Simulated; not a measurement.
LiNbO$_{3}$

```cif
data_structure
_symmetry_space_group_name_H-M 'P 1'
_symmetry_Int_Tables_number 1
_cell_length_a 5.2090
_cell_length_b 5.2090
_cell_length_c 5.6124
_cell_angle_alpha 62.351
_cell_angle_beta 62.351
_cell_angle_gamma 60.000
_cell_volume 111.35
loop_
_atom_site_label
_atom_site_type_symbol
_atom_site_fract_x
_atom_site_fract_y
_atom_site_fract_z
_atom_site_occupancy
Li1 Li 0.35668 0.35668 0.92997 1
Li2 Li 0.64332 0.64332 0.07003 1
Nb1 Nb 0.14378 0.14378 0.56867 1
Nb2 Nb 0.85622 0.85622 0.43133 1
O1 O 0.19786 0.96490 0.26668 1
O2 O 0.95604 0.56169 0.26668 1
O3 O 0.56169 0.21559 0.26668 1
O4 O 0.78441 0.04396 0.73332 1
O5 O 0.04396 0.43831 0.73332 1
O6 O 0.43831 0.78441 0.73332 1
```

Space group P1; changed on purpose from its base cell (atom 5 (O) moved +0.080 A along Cartesian [0 1 0]); not relaxed (largest force 1.6 eV/Å).

Level of theory: DFT r2SCAN, scalar-relativistic, plane waves, PAW.

Core electrons are frozen (PAW), and the valence fields are smoothed inside the atomic spheres.

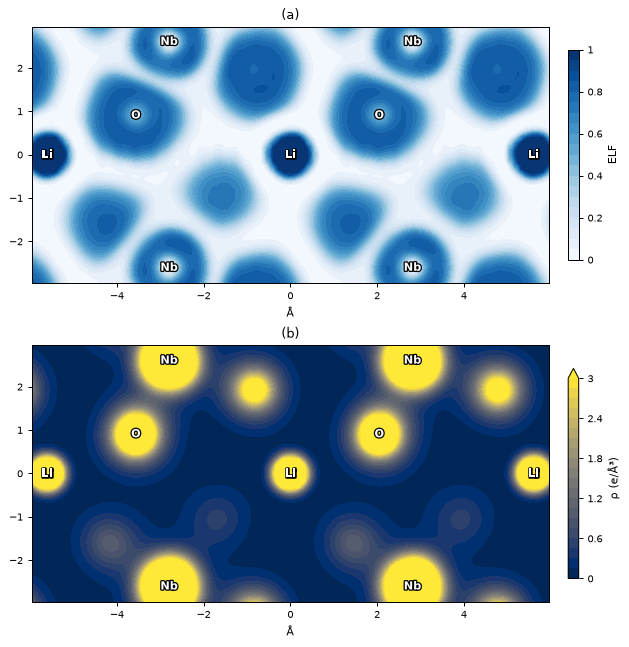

Figure 1. (a) electron localisation function; (b) valence pseudo-density on the (110) plane of the conventional cell.

Read the bonding off the picture.

Answer.
- The section cuts through Li, Nb and O sites.
- Atoms just off the plane (O, 0.4 Å away) can leave unmarked features too.
- Nb–O (1.88 Å): ρ is about 1.2 e/Å³ halfway; the ELF peaks at about 0.80 in the valence shell of O, 0.6 Å from its nucleus, and drops to about 0.30 between the two atoms; no shared electron pair shows on this line.
- Li–O (2.25 Å): ρ is about 0.18 e/Å³ halfway; the ELF peaks at about 0.85 in the valence shell of O, 0.6 Å from its nucleus, and falls to about 0 next to Li (a largely ionic contact).
- Between the atoms the lowest density in this plane is 0.03 e/Å³.
- The features right at Li and Nb lie inside the PAW spheres, where the map follows smoothed inner orbitals and isn't to be read closely.

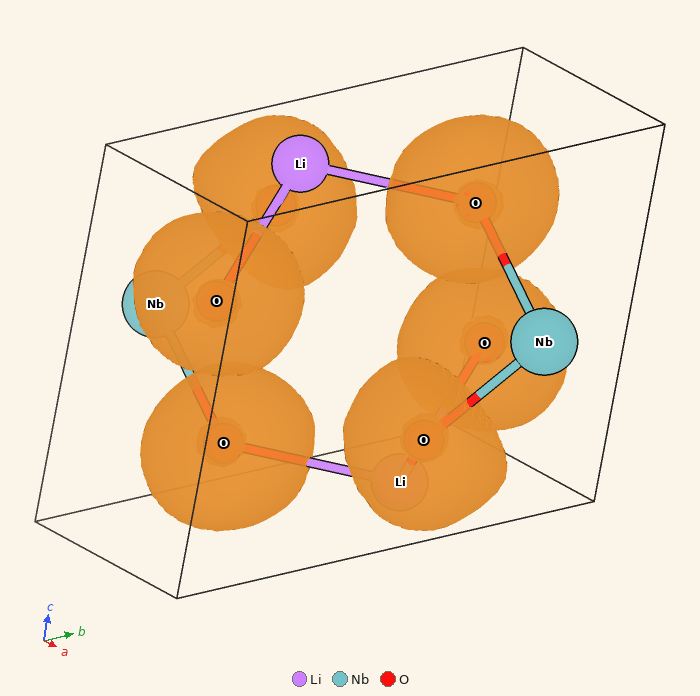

Figure 2. Isosurface of the electron localisation function at 0.6 (orange), seen slightly off an axis. Only the valence region is drawn (cores and ρ < 0.01 e/Å³ removed). Sticks mark near contacts.

What do the ELF domains correspond to?

Answer. The surface consists of six regions wrapped around O (the valence shell of each), counted in one cell of 10 atoms. Regions shared between cells count once. Profiles from the grid: Nb–O (1.83 Å): the ELF peaks at about 0.80 in the valence shell of O, 0.5 Å from its nucleus, and drops to about 0.30 between the two atoms. Li–O (2.14 Å): the ELF peaks at about 0.85 in the valence shell of O, 0.6 Å from its nucleus, and falls to about 0 next to Li (a closed-shell, largely ionic contact).

Does the calculation make it a metal, or give it a gap?

Answer. It is gapped, with a Kohn–Sham gap of 4.5 eV on the k-point mesh (the band edges may lie off the mesh, which would make the gap smaller).

The r2SCAN single point behind this (10 atoms in its input) took 61 s of wall time on 2 threads of AMD EPYC 7R43 (Zen 3), with a peak memory of 1 GiB. Command: `dft run input.yaml --threads 2 --pin off --max-ram 5120MiB --backend cpu --events-out ev --progress --plain --runs-dir out`. The host was shared, and the program was a development build.
